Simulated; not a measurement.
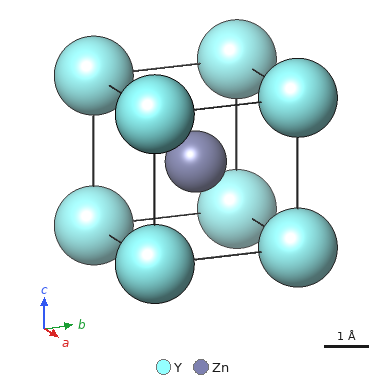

The crystal in a spheres-only representation, seen slightly off an axis. The frame is the simulation cell; atoms at its boundary are shown with their periodic copies.

This input was run:
```yaml
crystal:
  lattice:
    - [3.5786680717, 0.0, 0.0]
    - [0.0, 3.5786680717, 0.0]
    - [0.0, 0.0, 3.5786680717]
  atoms:
    - { symbol: "Y", position: [0.0, 0.0, 0.0] }
    - { symbol: Zn, position: [0.5, 0.5, 0.5] }
basis:
  ecutwfc: 420
kpoints:
  mp_grid: { grid: [12, 12, 12] }
  band_path:
    path:
      - [[0.0, 0.0, 0.0], [0.0, 0.5, 0.0], [0.5, 0.5, 0.0], [0.0, 0.0, 0.0], [0.5, 0.5, 0.5], [0.0, 0.5, 0.0]]
      - [[0.5, 0.5, 0.5], [0.5, 0.5, 0.0]]
    npoints: 14
hamiltonian:
  xc: pbe
scf:
  occupations: { method: gaussian, width: 0.1 }
  n_extra_bands: 6
output:
  forces: true
  stress: true
  eigenvalues: true
  populations: true
  dos: { projected: true, de: 0.02, nscf_kmesh: { grid: [18, 18, 18] } }
  bader: true
  write_density: true
  write_potential: true
  elf: true
  volumetric_format: npy
```
Run as:
```sh
dft run input.yaml --threads 1 --pin off --max-ram 2560MiB --backend cpu --events-out ev --progress --plain --runs-dir out
```

Computational set-up: DFT PBE, scalar-relativistic, plane waves, PAW, a cutoff energy of 420 eV, k-grid 12×12×12, Gaussian smearing of 0.1 eV, no spin polarisation.

**Give the Bader charge of each element.**

Y +1.33 e; Zn -1.33 e.

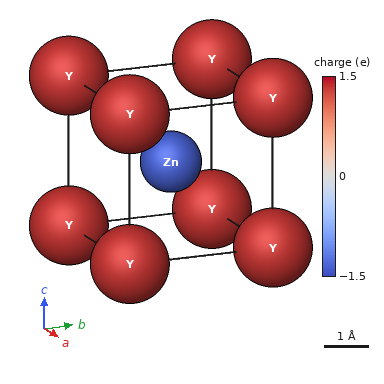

The atoms coloured by those charges.

Starting structure: a structure as deposited in the Crystallography Open Database. Earlier steps of the study may have refined or changed the cell and positions. An electronic-structure calculation with the program was run on it.

The PBE single point behind this (2 atoms in its input) took 18 s of wall time on one thread of Arm Neoverse V1. The host was shared, and the program was a development build.
